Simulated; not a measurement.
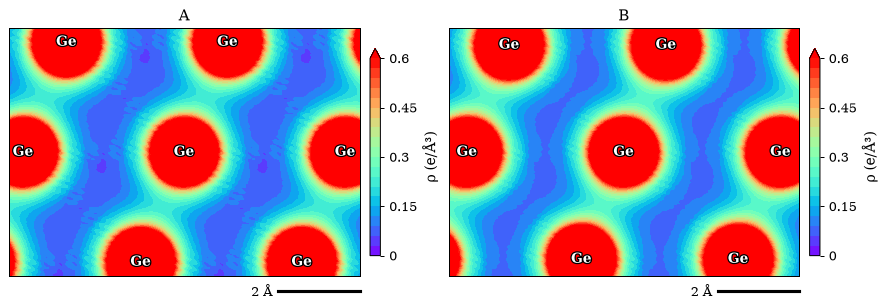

Ge. The valence pseudo-density of two cells that differ in size, on the (001) plane of each (indices in the axes of the calculation cell), at one length scale and on one colour scale; one has 18.3 and the other 19.8 Å³ an atom.

Space group Imma; a cell that goes back to a database of computed crystals (as listed there, or changed since), not necessarily the ambient phase.

All numbers below come from Kohn-Sham DFT of a periodic cell, r2SCAN, built-in PAW.

The larger cell:

```
Ge
1.0
    -2.52874    2.68575    1.45586
     2.52874   -2.68575    1.45586
     2.52874    2.68575   -1.45586
Ge
2
Cartesian
  0.0000 1.3429 0.1865
  2.5287 1.3429 1.2693
```

The smaller cell: a = 3.861 Å, b = 3.861 Å, c = 3.861 Å, α = 100.77°, β = 94.74°, γ = 136.93°.

Question: Which panel shows the smaller cell, and what does the compression change?

Answer: Panel B is the smaller cell, by 8 % in volume. From the larger cell to the smaller, one Ge–Ge contact goes from 2.91 to 2.84 Å, and the density at its midpoint from 0.22 to 0.25 e/Å³; the pressure goes from −3.9 to 1.9 GPa.

Timing: of two timed runs behind this (r2SCAN single point; inputs of 2 atoms), the shorter took 9.4 s of wall time and the longer 10 s, on 2 threads of Arm Neoverse V2. Launch command: `dft run input.yaml --threads 2 --pin off --max-ram 5632MiB --backend cpu --events-out ev --progress --plain --runs-dir out`. The hosts were shared with other jobs. The program was a development build.
